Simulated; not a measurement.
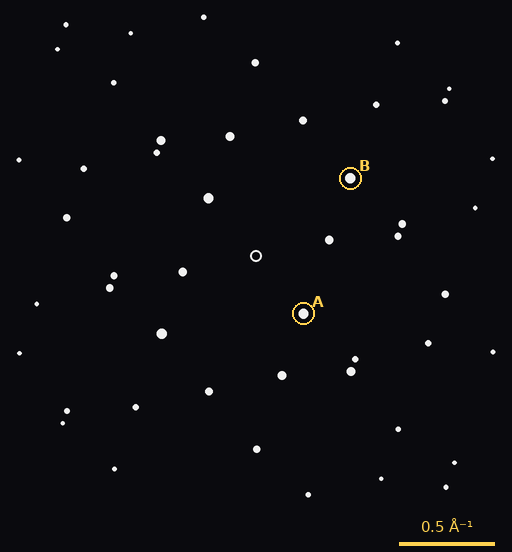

Simulated selected-area electron diffraction pattern (80 kV, kinematic approximation, thin crystal, B = 0.5 Å² for all atoms). Two individuals of a reflection twin are superposed (a geometric construction: whether this twin forms is not tested; the second individual is smaller and so fainter). Crystal: NbN, space group Fm-3m (No. 225), a = 4.39 Å, zone axis [211]. Structure: coordinates from a relaxation (final pressure about 5 GPa) with DFT, PAW plane waves, r2scan.

In the first individual spot A is -1 1 1 and spot B is 0 -2 2.

> On which plane is the crystal twinned?

(1-31). The spot positions of the combined pattern are mirror-symmetric about the row through 1 -3 1 (d = 1.324 Å), which both individuals share, while a single individual has only symmetry 2mm without that mirror line. Friedel's law adds the mirror line at right angles, so a twin on (4-1-7) would give the same picture; the more widely spaced plane was used.

> Which other reflections coincide?

Within the frame only the reflections of the common row coincide.

Timing: the run behind this (2 atoms in its input) took 19 s (wall time) on 2 threads of Arm Neoverse V1. The command was `dft run input.yaml --threads 2 --pin off --max-ram 3584MiB --backend cpu --events-out ev --progress --plain --runs-dir out`. The host was shared, and the program was a development build.
